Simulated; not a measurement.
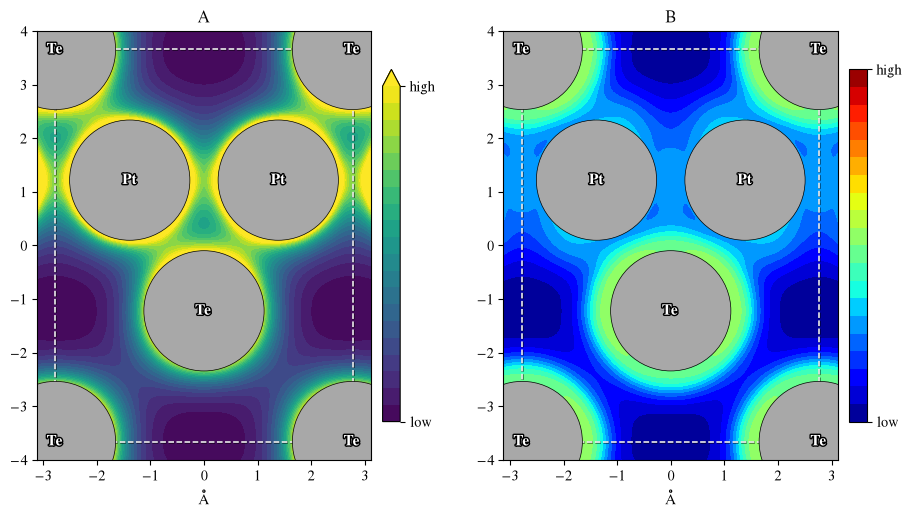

TePt: 2 fields on the (110) plane of the conventional cell, with unlabelled colour scales. Grey discs cover the atomic cores.

Space group P6₃/mmc; PAW files of the earlier set (soft_1).

The calculation used an electronic-structure code, DFT PBEsol, scalar-relativistic, plane waves, PAW.

Question: The panels show electron localisation function and valence pseudo-density in some order. Assign them.

Answer: Panel A: valence pseudo-density. Panel B: electron localisation function. From the grid: Te–Pt (2.80 Å): ρ is about 0.39 e/Å³ halfway; the ELF is about 0.40 at the midpoint and 0.30 at its lowest between the atoms: no shared electron pair shows on this line.

Cost: a run of the PBEsol cell relaxation behind this (4 atoms in its input) needed 25 s of wall time on 4 threads of Arm Neoverse V2, with a peak memory of 0.58 GiB. The host was shared with other jobs. The program was a development build.
